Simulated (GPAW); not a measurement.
Misses of the computed band gap against measured values for 6 crystals, in order of the measured value (1.10 to 7.83 eV). Calculated with GPAW for static lattices; spin-orbit coupling is off unless named.

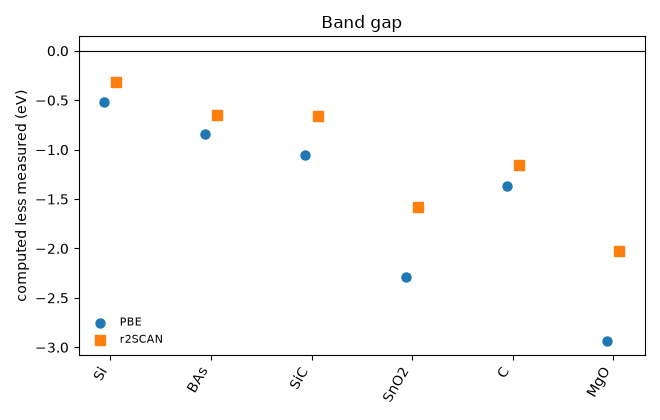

Question: Read the plot: how do the levels err?

Answer: r2SCAN lies closest. Mean absolute errors: r2SCAN 1.06, PBE 1.50 eV; mean signed errors: PBE -1.50, r2SCAN -1.06. The worst miss is PBE on MgO (-2.94). Measured values as reported or quoted in arxiv:1911.04914; arxiv:1111.5263; pmc:6679235, doi:10.3390/ma12142315; arxiv:0908.1581; arxiv:1902.02958; pmc:7200658, doi:10.1038/s41598-020-64415-4.

Time and hardware: 12 timed runs behind this took 15 s to 17 min of wall time each (median 35 s), on one thread of various Arm Neoverse and Intel Xeon processors. The hosts were shared with other jobs, which can slow a run.
